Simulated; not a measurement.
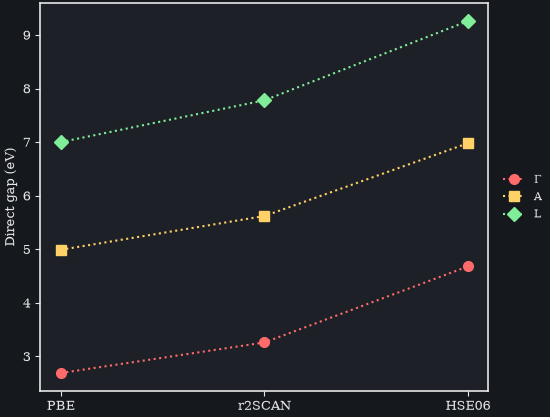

Direct gap at each named k point, by several methods on one cell of ZnH2O2, space group C2/m (No. 12), 5 atoms in the primitive cell, relaxed with r2SCAN+rVV10, then under +3.95 % uniaxial y strain; a = 3.17 Å, b = 3.27 Å, c = 4.52 Å, α = 90.00°, β = 90.00°, γ = 119.05°. All runs are without spin-orbit coupling and carry no moments. Points keep the names that they have in the unstrained cell. The names follow the standardised cell of this lattice; in reduced coordinates of the cell that was run, A is (0, 0, 0.5) and L is (0.5, 0, 0.5). The cell is at 4 GPa in PBE. The smallest gap is indirect or lies off these points.

Does HSE06 open these direct gaps by one amount over PBE?

The shifts are +1.99 eV at Γ, +1.99 eV at A and +2.26 eV at L, and at points that aren't plotted +2.59 eV (K), +2.55 eV (H) and +2.07 eV (M): over the named points that both runs hold, a spread of 0.60 eV on a mean of 2.24 eV, so one shift doesn't describe them.

How do the methods rank at Γ?

From low to high: PBE 2.69, r2SCAN 3.26, HSE06 4.68 eV.

| method | program | Γ (eV) | A (eV) | L (eV) |
| --- | --- | --- | --- | --- |
| PBE | unnamed code | 2.69 | 4.99 | 7.00 |
| r2SCAN | unnamed code | 3.26 | 5.62 | 7.78 |
| HSE06 | unnamed code | 4.68 | 6.98 | 9.26 |

Settings. PBE: built-in PAW set, 12×12×6 k mesh, 420 eV cutoff, Fermi-Dirac smearing of 0.02 eV. r2SCAN: built-in PAW set, 12×12×6 k mesh, 500 eV cutoff, fixed occupations. HSE06: built-in PAW set, 6×6×4 k mesh, 420 eV cutoff, fixed occupations.

The cell comes from a database of computed structures, and whether it is the stable form of this composition wasn't checked. LDA, GGA and most meta-GGA functionals understate gaps. r2SCAN and HSE06: the PAW data sets were made with another functional. HSE06: the k mesh is thin for exact exchange. Over all k points computed the smallest gap is 2.39 eV in PBE, 2.96 eV in r2SCAN and 4.29 eV in HSE06. The names follow the standardised cell of this lattice; in reduced coordinates of the cell that was run, K is (0.333, 0.333, 0), H is (0.333, 0.333, 0.5) and M is (0.5, 0, 0).

Wall-clock times with 5 atoms in the input: PBE single point, 5.1 s; r2SCAN single point, 13 s; HSE06 single point, 60 s. They ran on 4 threads of Arm Neoverse N1. Launch command: `dft run input.yaml --threads 4 --pin off --max-ram 4608MiB --backend cpu --events-out ev --progress --plain --runs-dir out`. This isn't a like-for-like benchmark. The hosts were shared with other jobs. The program was a development build.
